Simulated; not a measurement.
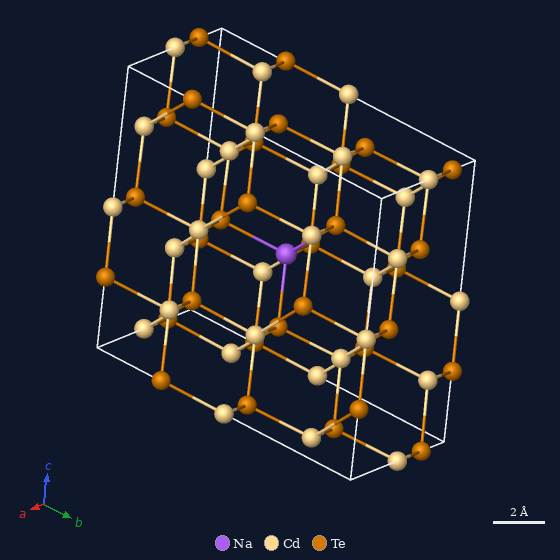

The crystal in a ball-and-stick representation, seen slightly off an axis. The frame is the supercell; atoms at its boundary are shown with their periodic copies. The host is CdTe, in a cell of 32 sites, and the cell carries a charge of -1.

Identify the point defect.

Sodium on a cadmium site (a substitutional impurity). It is bonded to four Te in a tetrahedral arrangement at about 3.0 Å.

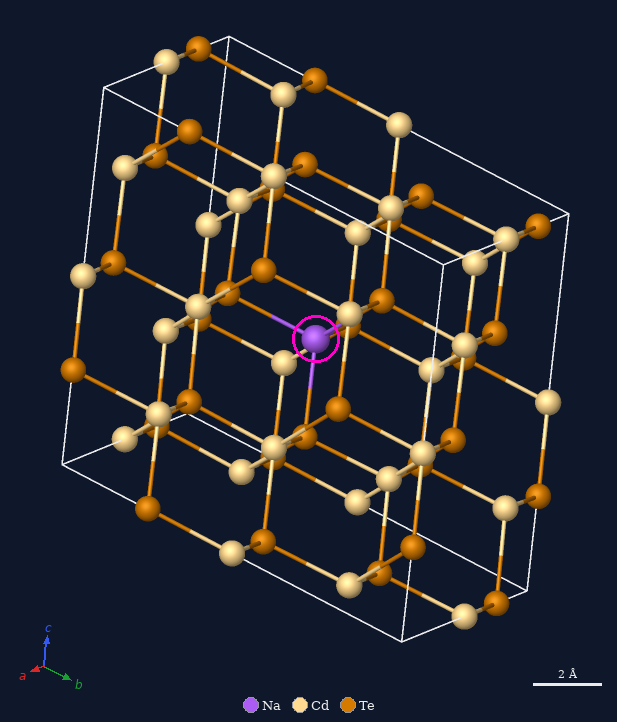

The same cell with a ring at the defect's site.

The atoms were relaxed in the host's cell with DFT PBE, scalar-relativistic, plane waves, PAW.

Run time: the PBE relaxation behind this (32 atoms in its input) took 3.8 min of wall time on 4 threads of Intel Xeon at 2.7 GHz, with a peak memory of 6.3 GiB. The machine was shared with other jobs. The program was a development build.
